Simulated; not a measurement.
```yaml
crystal:
  lattice:
    - [4.10757, 0.00000, 0.00000]
    - [-2.05378, 3.55726, 0.00000]
    - [0.00000, 0.00000, 7.33723]
  atoms:
    - { symbol: Eu, position: [0.00000, 0.00000, 0.00000] }
    - { symbol: As, position: [0.66667, 0.33333, 0.72650] }
    - { symbol: As, position: [0.33333, 0.66667, 0.27350] }
    - { symbol: Mn, position: [0.66667, 0.33333, 0.37792] }
    - { symbol: Mn, position: [0.33333, 0.66667, 0.62208] }
```

Space group P-3m1; the SCF solution may not be the lowest one; no Hubbard U on the f states and no spin–orbit coupling; the program warned that another magnetic order may lie lower; spin-polarised.

Level of theory: Kohn-Sham DFT of a periodic cell, BLYP with D4, built-in PAW.

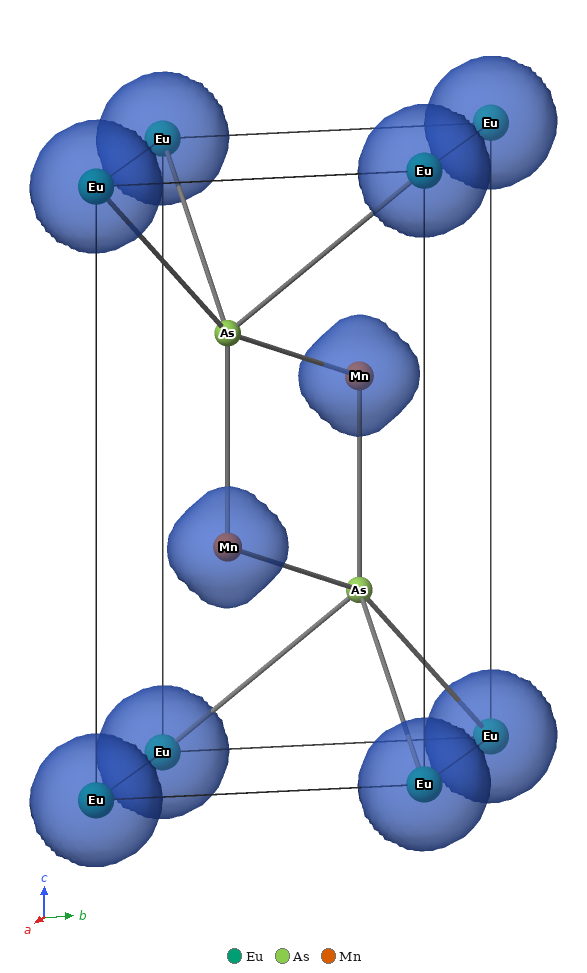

EuMn2As2. Isosurface of the spin density (up minus down) at +0.5 e/Å³ (blue), seen slightly off an axis. Sticks mark near contacts.

The density is the valence pseudo-density of a PAW calculation; it isn't the true density close to the nuclei.

Where is the spin, and how is it ordered?

Answer. The largest spin moments sit on Eu: +6.7 μB; Mn: +2.9 μB (×2) in one cell of 5 atoms, with smaller moments on other sites: As (up to −0.10 μB): parallel moments (a ferromagnetic arrangement) in this solution. The cell of the calculation (5 atoms) carries 12.9 μB of net spin moment.

The BLYP+D4 cell relaxation behind this (5 atoms in its input) took 4.2 min of wall time on 2 threads of AMD EPYC 7R13 (Zen 3), with a peak memory of 0.78 GiB. The command was `dft run input.yaml --threads 2 --pin off --max-ram 5632MiB --backend cpu --events-out ev --progress --plain --runs-dir out`. The host was shared, and the program was a development build.
